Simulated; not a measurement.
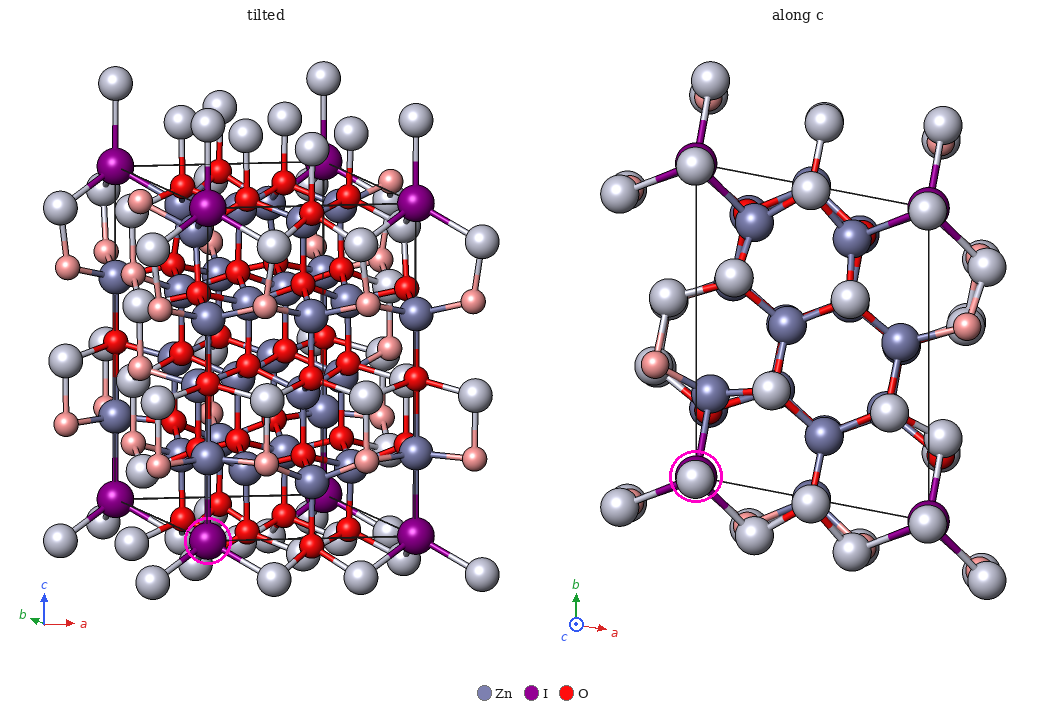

We look at a ball-and-stick model of the crystal slightly off an axis and along the c axis. One cell (the run's own, in a reduced setting) is outlined, and atoms on its boundary appear in each equivalent place. Atoms of adjacent cells appear where they bond to atoms in the box, in fainter colours.

The composition is Zn24IO23.

Question: What extended units do the bonds make?

Answer: The bonds build a three-dimensional framework.

Question: Which atom does the ring mark, and what are its neighbours?

Answer: It is the only iodine atom in the cell, bonded to four Zn in a distorted tetrahedral arrangement.

Its origin is a measured structure from the Crystallography Open Database, repeated into a supercell with a point defect put in. The atoms were relaxed in a fixed cell with the program, DFT, PBE, plane-wave PAW, scalar-relativistic.

At this level of theory the run's own cell isn't at rest (compressed, at 10 GPa), so its distances can differ from those at equilibrium, the more so the softer the solid.

Run time: the run behind this (48 atoms in its input) needed 5.5 min (wall time) on 4 threads of Arm Neoverse V2, with a peak memory of 3.9 GiB. The host was shared, so the time is rough. The program was a development build.
